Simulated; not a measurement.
**Single-point calculation of CHF₃**

CHF₃ (molecule in a box, 5 atoms in the cell), computed with DFT PBE+D3(BJ), scalar-relativistic, plane waves, PAW, no spin polarisation.

The structure derives from an entry of the Crystallography Open Database. It belongs to a series of runs on one base structure; here: the molecular layer at its places in the relaxed adsorbed structure. Figures and captions count atoms from 1; the log counts them from 0 in places.

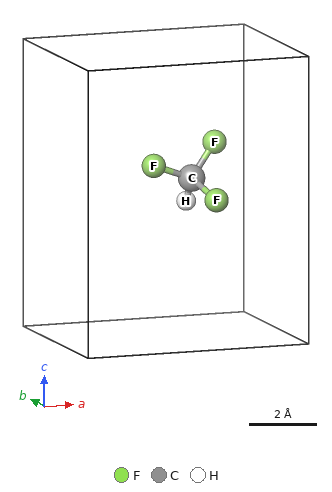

Fig. 1: The structure as given in the input (ball-and-stick view of the cell of the calculation, with the vacuum cut short, seen slightly off an axis). Near neighbours in the crystal (not all of them lie inside the picture): F has 1 C at 1.34 to 1.41 Å; C has 3 F at 1.34 to 1.41 Å and 1 H at 1.11 Å; H has 1 C at 1.11 Å.

Input
```yaml
crystal:
  lattice:
    - [7.1108223448, 0.0, 0.0]
    - [0.0, 5.7468700892, 0.0]
    - [0.0, 0.0, 27.3315115911]
  atoms:
    - { symbol: F, position: [0.7663423772, -0.3733049615, 0.6368963919] }
    - { symbol: C, position: [0.7181373763, -0.1518278593, 0.6547144145] }
    - { symbol: F, position: [0.8351396662, -0.1078529305, 0.6920043712] }
    - { symbol: F, position: [0.541719026, -0.1698657523, 0.6718940485] }
    - { symbol: H, position: [0.7310597446, -0.0249405992, 0.6242135012] }
basis:
  ecutwfc: 420
kpoints:
  mp_grid: { grid: [3, 3, 1] }
hamiltonian:
  xc: pbe
  dispersion: d3bj
scf:
  occupations: { method: gaussian, width: 0.1 }
output:
  forces: true
  eigenvalues: true
  write_density: true
  volumetric_format: npy
efield:
  axis: 3
  dipole_correction: true
  ramp_width: 0.04
```

Run as:
```bash
dft run input.yaml --threads 4 --pin off --max-ram 10240MiB --backend cpu --events-out ev --progress --plain --runs-dir out
```

Output
```
Engine: dft, aarch64-unknown-linux-gnu
Pseudopotentials: kind: paw
Pseudopotential: F, paw, valence charge 7, recommended cutoff 420 eV (normal), F.paw
Pseudopotential: C, paw, valence charge 4, recommended cutoff 420 eV (normal), C.paw
Pseudopotential: H, paw, valence charge 1, recommended cutoff 420 eV (normal), H.paw
Functional definition: PBE
  parameter kappa = 0.804
  parameter beta = 0.06672455060314922
  exchange = pbe_x(kappa = kappa, mu = beta*pi^2/3)
  correlation = pbe_c(beta = beta)
Crystal: 5 atoms, lattice volume = 1116.901 Å³
Basis set: ecut = 420 eV, 21871 PW (Γ), exchange–correlation on 96×80×384 points (8 copies of the dense FFT grid, shifted against one another)
Bands: 18, of which v1, the nominal top of the filled ones, is band 13 counted from 1 (12 counted from 0)
Symmetry: 1 space group operations
Space group: P1 (ITA 1), of the structure as read, at distance tolerance 1.0e-4 Å
k-points: 5 of 9 (time reversal used)
Non-local potential: F, projectors of the file, l = 0: 2, l = 1: 2, l = 2: 1
Non-local potential: C, projectors of the file, l = 0: 2, l = 1: 2, l = 2: 1
Non-local potential: H, projectors of the file, l = 0: 2, l = 1: 1
PAW form: soft (Blöchl's): semilocal exchange-correlation on the pseudo side does not see the compensation charge
PAW one-centre angular grid: F, 110 points (default); XC on 64 Gauss nodes
PAW one-centre angular grid: C, 110 points (default); XC on 64 Gauss nodes
PAW one-centre angular grid: H, 110 points (default); XC on 64 Gauss nodes
Initial density: superposition of atomic densities (neutral atoms: chi_scale 0, normalization atom), corrected by the library's trained network
Initial wavefunctions: pseudopotential atomic-orbital guess
Functional: x = pbe(κ = 0.804, μ = 0.2195149727645171), c = pbe(β = 0.06672455060314922)
SCF iter   1: F=—  HF=-2690.798876 eV  |F-HF|=—  |Δ(HF+E_count)|=         —  Δρ=1.44e-3  dr2=2.37e-2  ethr=1.77e-3  p=-0.123 e·Å  D=-2.00e-2 V/Å  ΔV_dip=0.55 eV  dr2_dipole=4.27e-4  V_vac-E_F(+/−)=5.79/5.24 eV  ⟨swp⟩=8.6  Hψ=610  notcnv=0
efield: sawtooth ramp at fractional position 0.1381 (placed from the atoms, in the widest stretch of the axis that holds none; the zero of the levels goes with the place), width 0.0400; the density the first Hamiltonian is built on has a dipole p = -0.123 e·Å; the dipole correction subtracts the counter field D = -2.00e-2 V/Å, which shifts the + side's vacuum level by +0.55 eV against the − side's; the planar-averaged density in the ramp window peaks in size at 2.1e-7 e/Å³
preconditioner: auto → Resta (q_TF=auto, 1.458 Å⁻¹)  ε∞=1.2  [insulator: Δε(μ)=8.683 eV  Ē_g=12.769 eV  σ=0.100 eV  W_gap=1.00  n_scr=64 (ndim 8)  ℏωp=5.0 eV  f_vac=0.903  D(μ)=0.00/eV (n_scr^D=0)  ε∞_Penn≈1.2  vacuum switching on, ρ_ref=1.2e-2 e/Å³]
SCF iter   2: F=—  HF=-2690.794187 eV  |F-HF|=—  |Δ(HF+E_count)|=   4.69e-3  Δρ=8.10e-4  dr2=3.82e-3  ethr=9.10e-5  p=-0.158 e·Å  D=-2.56e-2 V/Å  ΔV_dip=0.70 eV  dr2_dipole=5.85e-5  V_vac-E_F(+/−)=5.75/5.05 eV  ⟨swp⟩=2.0  Hψ=197  notcnv=0  defer=2
SCF iter   3: F=—  HF=-2690.794167 eV  |F-HF|=—  |Δ(HF+E_count)|=   1.96e-5  Δρ=2.77e-4  dr2=6.96e-4  ethr=1.47e-5  p=-0.170 e·Å  D=-2.75e-2 V/Å  ΔV_dip=0.75 eV  dr2_dipole=1.23e-5  V_vac-E_F(+/−)=5.76/5.01 eV  ⟨swp⟩=2.0  Hψ=138  notcnv=0  defer=2
SCF iter   4: F=—  HF=-2690.794600 eV  |F-HF|=—  |Δ(HF+E_count)|=   4.33e-4  Δρ=1.08e-4  dr2=1.46e-4  ethr=2.68e-6  p=-0.175 e·Å  D=-2.84e-2 V/Å  ΔV_dip=0.78 eV  dr2_dipole=4.11e-6  V_vac-E_F(+/−)=5.75/4.97 eV  ⟨swp⟩=2.0  Hψ=125  notcnv=0  defer=2
SCF iter   5: F=—  HF=-2690.794810 eV  |F-HF|=—  |Δ(HF+E_count)|=   2.10e-4  Δρ=2.65e-5  dr2=8.18e-6  ethr=5.63e-7  p=-0.180 e·Å  D=-2.91e-2 V/Å  ΔV_dip=0.80 eV  dr2_dipole=1.42e-7  V_vac-E_F(+/−)=5.74/4.94 eV  ⟨swp⟩=2.0  Hψ=130  notcnv=0  defer=2
SCF iter   6: F=—  HF=-2690.795045 eV  |F-HF|=—  |Δ(HF+E_count)|=   2.34e-4  Δρ=1.10e-5  dr2=8.26e-7  ethr=3.15e-8  p=-0.181 e·Å  D=-2.93e-2 V/Å  ΔV_dip=0.80 eV  dr2_dipole=9.72e-9  V_vac-E_F(+/−)=5.73/4.93 eV  ⟨swp⟩=2.0  Hψ=140  notcnv=0  defer=5
SCF iter   7: F=-2690.795047 eV  HF=-2690.795047 eV  |F-HF|=5.83e-8  |Δ(HF+E_count)|=   2.69e-6  Δρ=2.11e-6  dr2=2.15e-8  ethr=3.85e-10  p=-0.181 e·Å  D=-2.93e-2 V/Å  ΔV_dip=0.80 eV  dr2_dipole=8.20e-11  V_vac-E_F(+/−)=5.73/4.93 eV  ⟨swp⟩=14.2  Hψ=622  notcnv=0
SCF 1 converged in 7 iterations: F = -2690.795047 eV  dr2 = 2.15e-8
  greatest PAW one-centre occupation: 0.934 electrons in one spin orbital (limit 2), on the F atom at site 2 (counted from 0), in its partial waves of l = 0
SCF converged after 7 iterations
Free energy (F): -2690.795047 eV
Harris-Foulkes:  -2690.795047 eV  (|F-HF|=5.83e-8)
Internal energy: -2690.795047 eV  (E = F + TS)
E sigma→0 (E₀):  -2690.795047 eV
Fermi energy:    -4.981501 eV
Dipole field:    D = -0.029298 V/Å  (p = -0.180840 e·Å, saw-weighted, corrected)
Work function:   Φ+ = 5.7318 eV   Φ− = 4.9310 eV
Levels:          The Fermi level and band energies are counted from a zero that moves with the ramp; work functions are not
--- Per-component energies (eV) ---
  E_band       = -428.917135
  E_kinetic    = 717.185201
  E_local      = -9606.898183  (includes V_loc(G=0)·N_el)
  E_nonlocal   = 247.347369
  E_hartree    = 4395.475913
  E_xc         = -292.740601
  E_vxc        = -373.145897  (∫ρ·V_xc dr)
  E_paw        = -700.453049  (= ΣΔE_a)
  E_vpaw       = -204.475720  (= ΣTr[D̂ρ^β])
  E_aug_tail   = 0.004775  (compensation charges beyond the density's cutoff)
  E_efield     = 0.002649  (sawtooth field / dipole correction)
  E_vefield    = 0.115646  (∫n·V_field dr)
  E_ewald      = 2549.331126
  E_disp       = -0.050247  (pairwise vdW)
  E_smearing   = -0.000000  (= −TS)
  E_closure    = -0.000000  (closes the sum)
  Σ components = -2690.795047   (vs F -2690.795047, Δ=0.00e0)
--- Forces (eV/Å), atoms counted from 1 ---
  atom   1  F     -0.21021501     1.00222611     0.16320552
  atom   2  C      0.30865248    -1.45265824    -0.38822035
  atom   3  F     -0.07243584     0.28033842    -0.12923596
  atom   4  F      0.04978694     0.30543599    -0.10151469
  atom   5  H     -0.07581108    -0.13533395     0.45583658
  max |Σ_I F_I| component: 7.11e-5 eV/Å
--- Band table (eV; the first three rows and the last of 5) ---
  k-point 0: bands = ["-32.7082", "-30.7340", "-30.0702", "-17.5787", "-14.5085", "-14.3489", "-14.1140", "-10.9093", "-10.8965", "-10.0910", "-9.8350", "-9.3670", "-9.3117", "-0.6766", "0.0591", "0.2444", "0.7654", "0.9693"]
  k-point 1: bands = ["-32.7079", "-30.7340", "-30.0705", "-17.5847", "-14.5115", "-14.3489", "-14.1024", "-10.9124", "-10.9012", "-10.0894", "-9.8301", "-9.3660", "-9.2887", "-0.3191", "0.4956", "0.7040", "0.9057", "1.2249"]
  k-point 2: bands = ["-32.7081", "-30.7341", "-30.0702", "-17.5783", "-14.5075", "-14.3496", "-14.1136", "-10.9096", "-10.8974", "-10.0951", "-9.8349", "-9.3666", "-9.3114", "-0.4019", "0.2820", "0.4589", "0.6662", "1.0743"]
  k-point 4: bands = ["-32.7079", "-30.7341", "-30.0705", "-17.5843", "-14.5105", "-14.3496", "-14.1021", "-10.9127", "-10.9021", "-10.0936", "-9.8300", "-9.3657", "-9.2884", "-0.0884", "0.6839", "0.7645", "1.0007", "1.3329"]
```

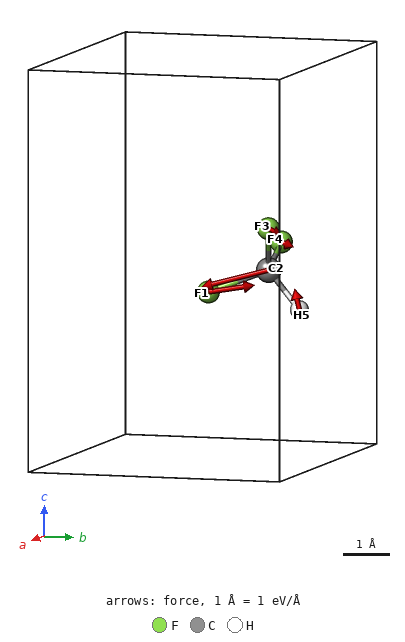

Fig. 2: Forces on the atoms as red arrows (ball-and-stick view of the cell of the calculation, with the vacuum cut short, seen slightly off an axis; atoms are numbered from 1 in the order of the input). The largest act on C2 (1.53 eV/Å); F1 (1.04 eV/Å); H5 (0.48 eV/Å). The geometry is not a stationary point of this energy.

Key numbers

| quantity | value |
| --- | --- |
| outcome | converged |
| electrons treated | 26 |
| free energy | −2690.7950 eV |
| Fermi energy | −4.982 eV |
| gap on the k-point mesh | 8.61 eV |
| largest force (length of the vector) | 1.535 eV/Å |
| hardware | 4 threads of Arm Neoverse V2, 24 GiB of memory available, shared host |
| wall time | 3.1 s (CPU time 12 s) |
| peak memory | 1.1 GiB |
